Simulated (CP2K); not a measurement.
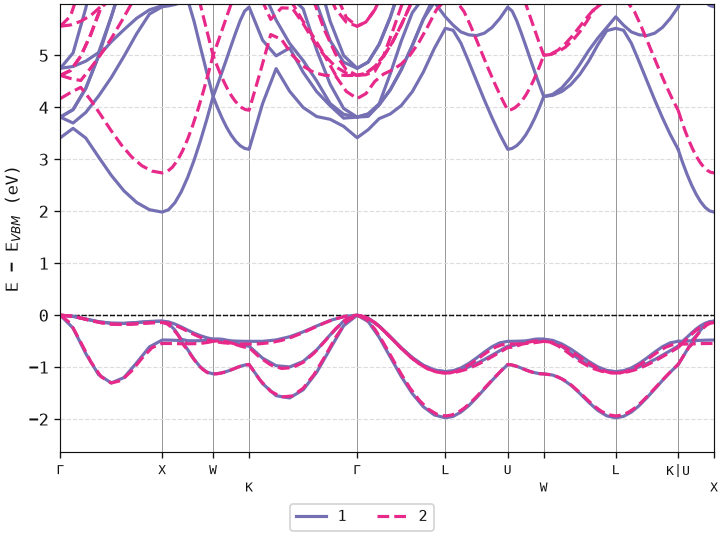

Band structures of rocksalt BaS, space group Fm-3m, 2 atoms in the primitive cell (cubic a = 6.387 Å), by two methods on the same cell. Each is counted from its own valence-band top.

Question: Which curve is which? The methods: PBEsol, r2SCAN.

Answer: 1 is PBEsol; 2 is r2SCAN. PBEsol gives a gap of 1.98 eV along the path and r2SCAN gives a gap of 2.74 eV along the path.

Settings. PBEsol: POTENTIAL_UZH Ba GTH-PBE-q10, S GTH-PBE-q6; TZVP-MOLOPT-PBE-GTH basis, no spin polarisation, no spin-orbit coupling, 7×7×7 k mesh, Fermi-Dirac smearing of 0.01 eV (CP2K 2026.2). r2SCAN: POTENTIAL_UZH Ba GTH-SCAN-q10, S GTH-SCAN-q6; TZVP-MOLOPT-SCAN-GTH basis, no spin polarisation, no spin-orbit coupling, 7×7×7 k mesh, Fermi-Dirac smearing of 0.05 eV (CP2K).

The basis of atomic orbitals isn't converged, which shifts gaps and empty levels. Spin-orbit coupling is left out, which matters for Ba. LDA, GGA and most meta-GGA functionals understate gaps. PBEsol: the potentials were made for another functional.

Wall times with 2 atoms in the input: r2SCAN band structure, 46 s; PBEsol band structure, 56 s. They ran on one thread of Intel Xeon 6975P-C (Granite Rapids). Launch command: `OMP_NUM_THREADS=1 cp2k.psmp -i bas_bands.inp -o bas_bands.out`. Each time covers all that its run computed. The hosts were shared with other jobs, which can slow a run.
